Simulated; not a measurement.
**MnSi47 (cell with a defect): density, localisation and related maps**

```
Mn Si
1.0
    -3.85128   -6.67061    6.36502
     7.70256    0.00000    6.36502
    -3.85128    6.67061    6.36502
Mn Si
1 47
Direct
  0.52553 0.19219 0.35886
  0.35531 0.02142 0.68429
  0.68683 0.35325 0.02526
  0.35475 0.51762 0.18864
  0.68658 0.85860 0.52016
  0.85095 0.02198 0.18808
  0.19193 0.35349 0.51991
  0.52074 0.68815 0.85439
  0.02105 0.18741 0.85481
  0.02148 0.68772 0.35408
  0.85499 0.52166 0.68833
  0.18704 0.85371 0.02037
  0.68942 0.52347 0.35664
  0.52331 0.35609 0.69013
  0.85381 0.68713 0.02141
  0.51978 0.85113 0.18637
  0.85680 0.18998 0.52276
  0.02062 0.35384 0.18800
  0.35467 0.68728 0.52051
  0.68717 0.02133 0.85395
  0.18808 0.52048 0.85380
  0.18446 0.01971 0.35312
  0.02046 0.85474 0.68714
  0.35304 0.18645 0.01780
  0.64957 0.31624 0.48290
  0.47903 0.14577 0.80987
  0.81195 0.47906 0.14776
  0.47910 0.64320 0.31236
  0.81239 0.98110 0.64529
  0.97653 0.14570 0.31244
  0.31443 0.47862 0.64572
  0.64566 0.81240 0.97807
  0.14474 0.31232 0.97906
  0.14573 0.81141 0.47899
  0.97943 0.64610 0.81277
  0.31133 0.97800 0.14466
  0.81273 0.64921 0.47955
  0.64622 0.47939 0.81587
  0.97762 0.81269 0.14571
  0.63991 0.97832 0.30932
  0.98254 0.31289 0.64606
  0.14529 0.47832 0.31262
  0.47928 0.81196 0.64499
  0.81165 0.14595 0.97863
  0.31238 0.64428 0.97936
  0.31165 0.14265 0.47325
  0.14602 0.97904 0.81095
  0.47599 0.30658 0.14499
```

Spin-polarised.

The calculation used DFT PBE, scalar-relativistic, plane waves, PAW.

The density is the valence pseudo-density of a PAW calculation; it isn't the true density close to the nuclei.

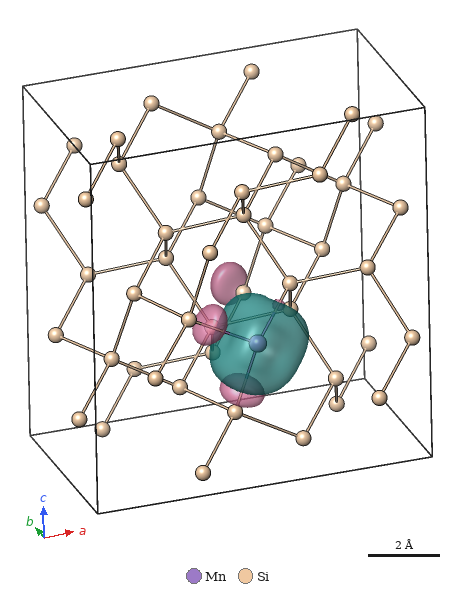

Figure 1. Isosurfaces of the magnetisation density (up minus down) at +0.03 (teal) and −0.03 e/Å³ (pink), seen slightly off an axis. Sticks mark near contacts.

**Describe the spin distribution.**

The largest spin moments sit on Mn: +2.9 μB in one cell of 48 atoms, with smaller moments on Si (up to −0.06 μB): a single local moment. The cell of the calculation (48 atoms) carries 3.0 μB of net spin moment.

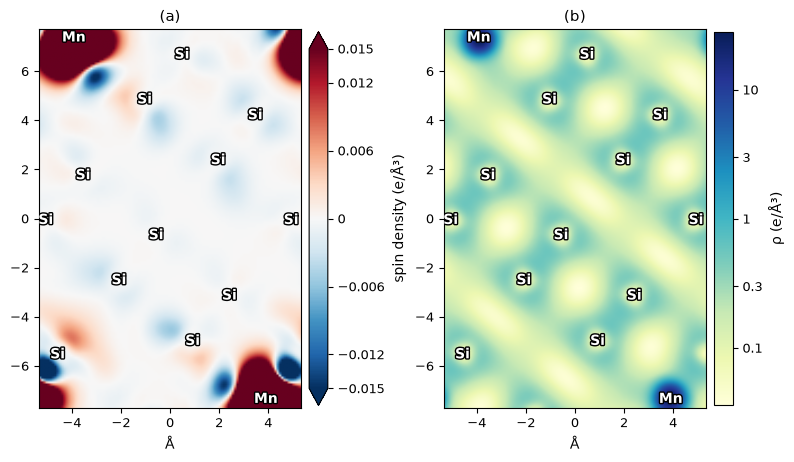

Figure 2. (a) spin density (up minus down); (b) valence pseudo-density on the (011̄) plane of the calculation cell.

**What does the map show?**

Atoms in the plane: Mn and Si. Si–Si (2.38 Å): ρ at the midpoint is about 0.55 e/Å³. Between the atoms the lowest density in this plane is 0.04 e/Å³.

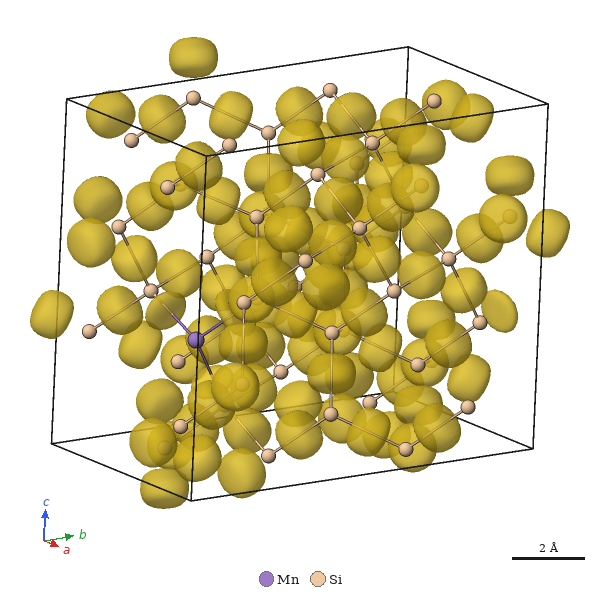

Figure 3. Isosurface of the ELF at 0.8 (yellow), seen slightly off an axis. Only the valence region is drawn (cores and ρ < 0.01 e/Å³ removed). Sticks mark near contacts.

**What do the ELF domains correspond to?**

The surface consists of 92 regions between bonded Si–Si atoms (shared pairs) and four lobes of the valence shell of Si pointing towards Mn (polar bonds), counted in one cell of 48 atoms. Any copies at cell faces, edges or corners count once.


Si–Si (2.35 Å): the ELF peaks at about 0.95 between the atoms; localised, covalent bonding. Mn–Si (2.37 Å): the ELF peaks at about 0.90 in the valence shell of Si, 0.9 Å from its nucleus, and is about 0.70 at the midpoint.

Cost: a run of the PBE relaxation behind this (48 atoms in its input) took 3.3 min of wall time on 4 threads of Arm Neoverse V2, with a peak memory of 2.9 GiB. Launch command: `dft run input.yaml --threads 4 --pin off --max-ram 6144MiB --backend cpu --events-out ev --progress --plain --runs-dir out`. The host was shared, so the time is rough. The program was a development build.
